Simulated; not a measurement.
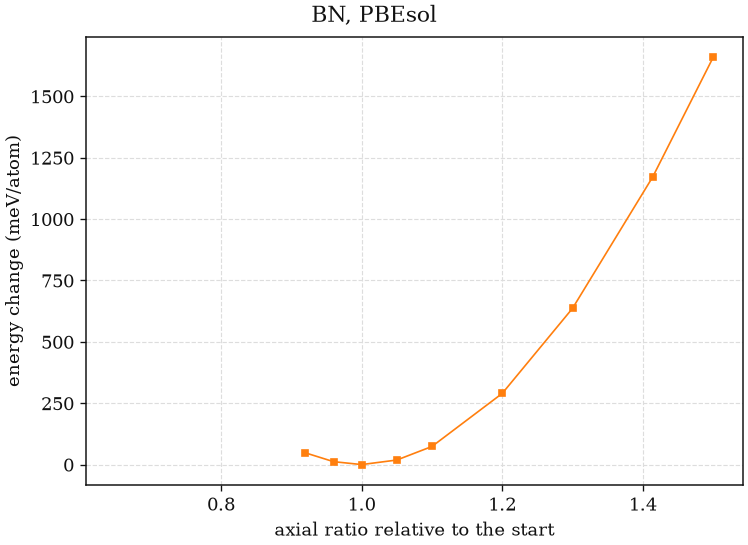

The plot gives the computed energy change against relative axial ratio for BN, space group F-43m (No. 216).

The given structure:
```yaml
crystal:
  lattice:
    - [0.00000, 1.81300, 1.81300]
    - [1.81300, 0.00000, 1.81300]
    - [1.81300, 1.81300, 0.00000]
  atoms:
    - { symbol: B, position: [0.00000, 0.00000, 0.00000] }
    - { symbol: N, position: [0.75000, 0.75000, 0.75000] }
```

How it was computed, with an electronic-structure code: deformation of a crystal at fixed volume, lengths along the axis scaled against those across it, fractional coordinates fixed, by plane-wave density functional theory with PAW datasets, free energies less that of the undisturbed cell; scalar-relativistic. Level: PBEsol, no spin polarisation.

wave cutoff 420 eV; k mesh 12×12×12; occupations Gaussian; smearing width 0.05 eV; k shift (0, 0, 0) (mesh steps); start as given; path tetragonal; axis direction (0, 0, 1) (Cartesian unit vector).

The points at relative axial ratio 0.650, 0.707, 0.780 and 0.850 are left out of the plot. What values does the calculation give there?

```
axial ratio relative to the start  energy change (meV/atom)
                            0.650                       940
                            0.707                       646
                            0.780                       361
                            0.850                       168
```

Keep in mind: gap closes along the scan on a mesh chosen for the insulator; reference crystal is not relaxed.

Cost: 13 of the runs behind this (PBEsol single point; inputs of 2 atoms) needed 0.72 to 1.4 s of wall time each (median 1 s), on one thread of Intel Xeon 6975P-C (Granite Rapids). Launch command: `dft run input.yaml --threads 1 --pin off --max-ram 2560MiB --backend cpu --events-out ev --progress --plain --runs-dir out`. The hosts were shared, so the times are rough. The program was a development build.
